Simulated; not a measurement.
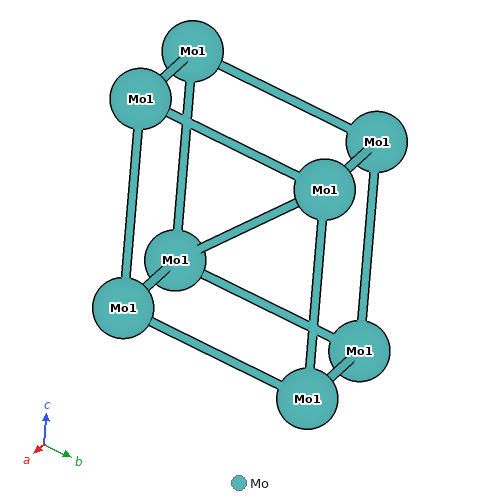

Three computed energy maps of cells of Mo. The picture above is the structure of the first map.

Map 1

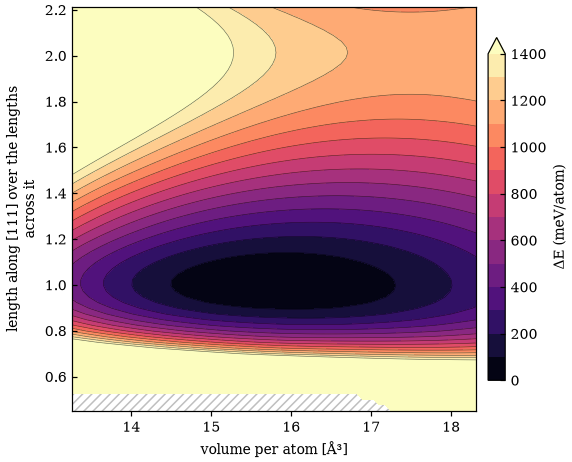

Mo (Im-3m, No. 229; 1 atom in the cell). The energy is mapped over volume and the cell's shape. Coordinates scanned: (1) volume per atom; (2) length along [111] over the lengths across it, relative to the cubic cell. Nothing is relaxed (symmetry fixes all fractional coordinates). The grid has 7 × 9 points. At 5 points there is no value (left out of the scan, as a rule where atoms come close). Points are written as (first, second). Energies: meV/atom, counted from the lowest grid point. These are results of DFT PBE, scalar-relativistic, plane waves, PAW, not measurements. Settings: cutoff 420 eV, k-mesh 22×22×22, gaussian smearing 0.15 eV, no spin polarisation.

Drawn: filled contours, one colour for all values above the top of the scale, hatched blanks where no value was computed. Between grid points the surface is interpolated.

Map 2

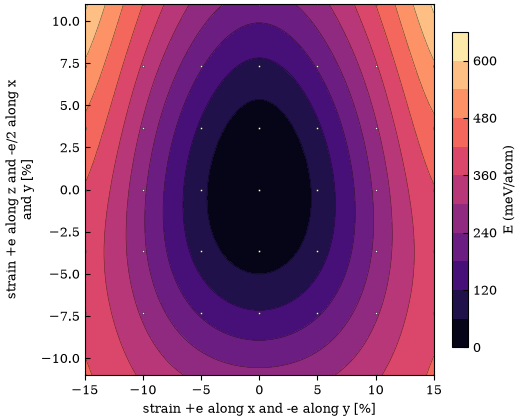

Mo (Im-3m, No. 229; 1 atom in the cell). The energy is mapped over two homogeneous strains (x, y and z along the cube axes). Coordinates scanned: (1) strain +e along x and -e along y; (2) strain +e along z and -e/2 along x and y. Nothing is relaxed (symmetry fixes all fractional coordinates). The scan uses a 7 × 7 grid; 28 points were computed and 21 follow by symmetry. Points are written as (first, second). Energies are in meV/atom, from the lowest grid point. The calculation used an electronic-structure code, DFT PBE, scalar-relativistic, plane waves, PAW. Settings: cutoff 420 eV, k-mesh 20×20×20, gaussian smearing 0.15 eV, no spin polarisation.

In the figure: filled contours, dots at the grid points. Between grid points the surface is interpolated.

Map 3

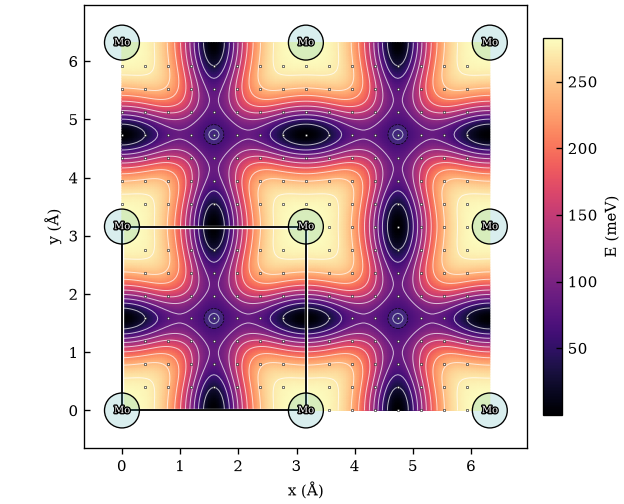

Cl on a Mo(100) slab cut from the Im-3m phase, its upper half relaxed before the scan (16 atoms of substrate and one adsorbate in a 2 × 2 cell). Cl is moved over the surface cell; relaxed at each place: the height of the adsorbate's atoms; substrate rigid; the origin of the map has the adsorbate above Mo13. Places are given modulo a cell vector. The map is drawn in real space over the plane of the surface. Grid: 8 × 8 points; 15 points were computed and 49 follow by symmetry. Places are given in fractions of the 1 × 1 surface cell. Energies: meV, counted from the lowest grid point. Method: DFT PBE, scalar-relativistic, plane waves, PAW. Settings: cutoff 420 eV, k-mesh 4×4×1, gaussian smearing 0.1 eV, no spin polarisation.

Drawn: a smooth colour map with a few white contour lines, dots at the grid points, labelled circles for the atoms of the top layer and small ones for the second layer, the outline of one cell of the 2 × 2 shown. Between grid points the surface is interpolated.

Summarise the maps one by one.

Answer. Map 1: The lowest grid point is at (15.78 Å³, 1.000) [bcc]. No other kind of well shows on this grid. The highest grid point, (17.47 Å³, 0.452), lies 11380 meV/atom above the lowest.
Map 2: The lowest grid point is at (0 %, 0.0 %). It is the only kind of minimum in the scanned range. The highest grid point, (−15 %, 11.0 %), lies 611 meV/atom above the lowest. Round the minimum the two coordinates are nearly uncoupled.
Map 3: The lowest grid point is at a bridge site between two Mo atoms, (0/8, 4/8) of the cell vectors; the map holds 2 wells of about this depth. There is a further well near a fourfold hollow over a second-layer Mo atom, (4/8, 4/8) of the cell vectors (58 meV above the lowest at that grid point). The highest grid point, the top site over a surface Mo atom, (0/8, 0/8) of the cell vectors, lies 283 meV above the lowest. On the interpolated surface the easiest way out of the lowest well to the well at a fourfold hollow over a second-layer Mo atom, (4/8, 4/8) of the cell vectors passes a barrier of about 87 meV. At the lowest point the adsorbate has 2 Mo at 2.53 Å as nearest neighbours, at the highest 1 Mo at 2.34 Å. Its relaxed height above the top atom is 1.97 Å at the lowest and 2.34 Å at the highest point.

Maps 1, 2 start from a relaxed reference structure. Do they show a way to lower its energy?

Answer. No. In each of them the reference is the lowest point, within the accuracy of the grid, so it is stable against the distortions scanned (other distortions weren't tried).

PAW datasets: the set soft_1.

Run times: 3 timed runs behind this took 9.3 to 21 min of wall time each, on 1 to 4 threads of Arm Neoverse N1 or Intel Xeon Platinum 8488C (Sapphire Rapids). Launch command of the longest: `dft run input.yaml --threads 1 --pin off --max-ram 2048MiB --backend cpu --events-out ev --progress --plain --runs-dir out`. The hosts were shared, and the program was a development build.
